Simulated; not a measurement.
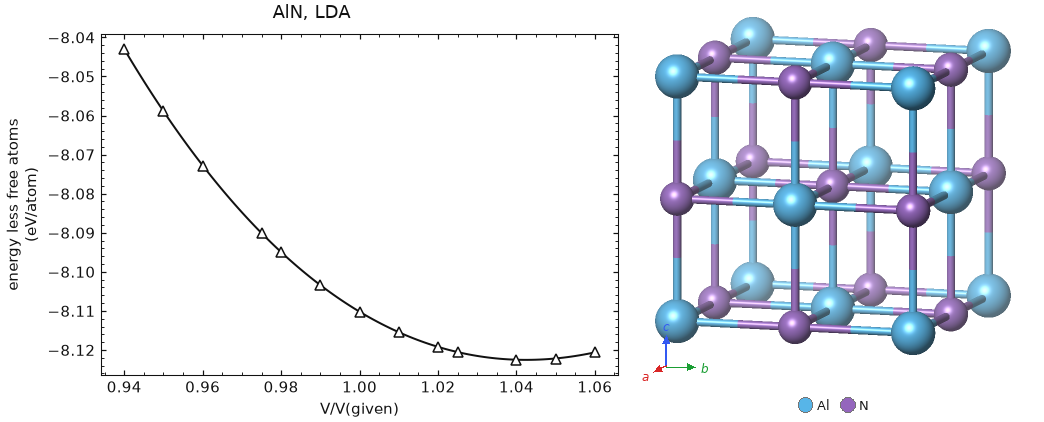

The figure shows the energy less free atoms against V/V(given) for AlN, space group Fm-3m (No. 225). The conventional cell is drawn beside the plot.

Structure:
```xyz
2
Lattice="0.0000 1.9780 1.9780 1.9780 0.0000 1.9780 1.9780 1.9780 0.0000" Properties=species:S:1:pos:R:3 pbc="T T T"
Al    0.0000    0.0000    0.0000
N     1.9780    1.9780    1.9780
```

Computed with an electronic-structure code: periodic Kohn-Sham DFT of a crystal at fixed atoms, scaled to the stated factor times the given cell; pressure positive in compression, energy less spherical unpolarised free atoms. Level: LDA.

- method: all-electron LAPW
- relativity: scalar
- k mesh: 10×10×10
- occupations: Fermi–Dirac
- smearing width: 0.02 eV
- basis error target: 1 (meV/atom)
- nucleus: Gaussian

V(given) is 7.74 Å³/atom.

From this curve and the settings, what does the calculation give for the pressure at the same points?

The pressure falls from 35.0 GPa at V/V(given) 0.940 to −4.5 GPa at 1.060, and changes sign near 1.043.

```
V/V(given)  pressure (GPa)
     0.940            35.0
     0.950            30.8
     0.960            26.7
     0.975            21.1
     0.980            19.3
     0.990            15.8
     1.000            12.5
     1.010             9.3
     1.020             6.3
     1.025             4.8
     1.040             0.7
     1.050            -2.0
     1.060            -4.5
```

Time and hardware: 13 timed runs behind this (inputs of 2 atoms) took 4.6 to 8.2 s of wall time each (median 5.7 s), on one thread of Arm Neoverse V1. Launch command: `dft run input.yaml --threads 1 --pin off --max-ram 3072MiB --backend cpu --events-out ev --progress --plain --runs-dir out`. The hosts were shared, so the times are rough. The program was a development build.
